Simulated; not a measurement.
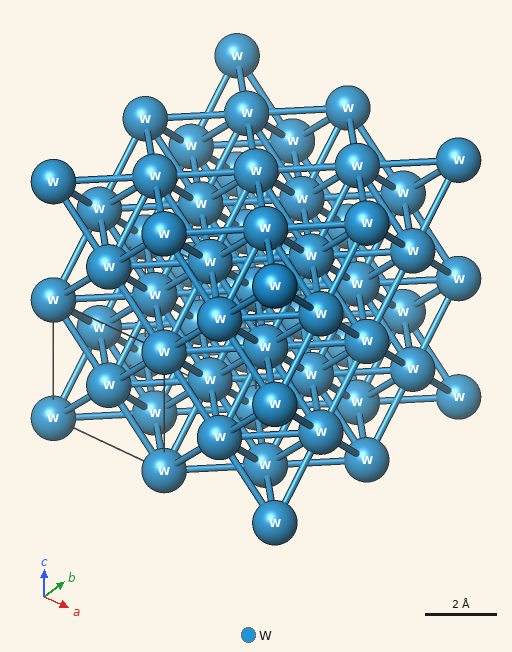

This is a symmetric starting cell of W. A ball-and-stick model of the conventional cell (4 times the calculation's cell), repeated 2 × 2 × 2 with one cell outlined, seen from a free direction. Lengths and directions refer to the drawn axes.

Method: DFT PBE, scalar-relativistic, plane waves, PAW. (plane-wave cutoff 420 eV; k-point mesh 18 × 18 × 18; occupations gaussian; smearing width 0.1 eV; no spin polarisation)

The variant: All lengths are scaled by −1.2 % (volume −3.6 %), the atoms keeping their fractional coordinates. No relaxation follows. The starting cell wasn't computed here and needn't be at equilibrium, so pressure and forces aren't due to the change alone.

What does the calculation give for the changed structure?

Answer. The pressure is 5.6 GPa (not all of it need come from the change, since the unchanged cell can be under pressure at this level too). All forces vanish by symmetry. Among the bonded contacts that change: W–W 2.871 → 2.836 Å. The space group stays Fm-3m (No. 225).

Cost: the PBE single point behind this needed 6.9 s of wall time on one thread (processor not recorded). The command was `dft run input.yaml --threads 1 --pin off --max-ram 1331MiB --backend cpu --events-out ev --progress --plain --runs-dir out`. The program was a development build.
